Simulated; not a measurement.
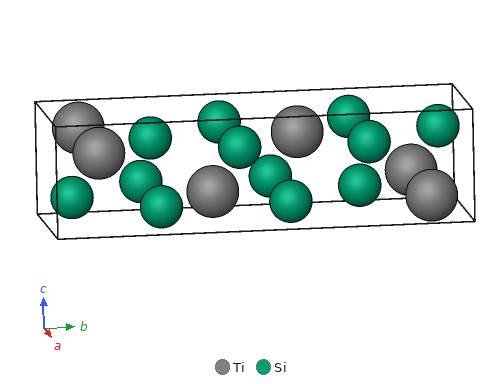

Structure drawing (spheres-only), viewed slightly off an axis. Lines trace the edges of the conventional unit cell.

The lattice constants are a = 3.52 Å, b = 13.35 Å, c = 3.56 Å, α = 90.00°, β = 96.44°, γ = 90.00°.

Question: What is the formula unit?

Answer: TiSi$_{2}$. The cell holds 4 Ti, 8 Si, counting shared atoms by their share.

Question: What kind of lattice is this?

Answer: Base-centred monoclinic.

Question: Space group?

Answer: C2/c (No. 15), with Ti on 4e, Si on 4e and Si on 4e.

Origin of the cell: a structure listed in the Materials Project. The cell was then strained or its atoms displaced on purpose. The program was used for an electronic-structure calculation on it.

The PBEsol single point behind this (6 atoms in its input) took 55 s (wall time) on one thread of Intel Xeon Platinum 8488C (Sapphire Rapids), with a peak memory of 1.4 GiB. The host was shared with other jobs. The program was a development build.
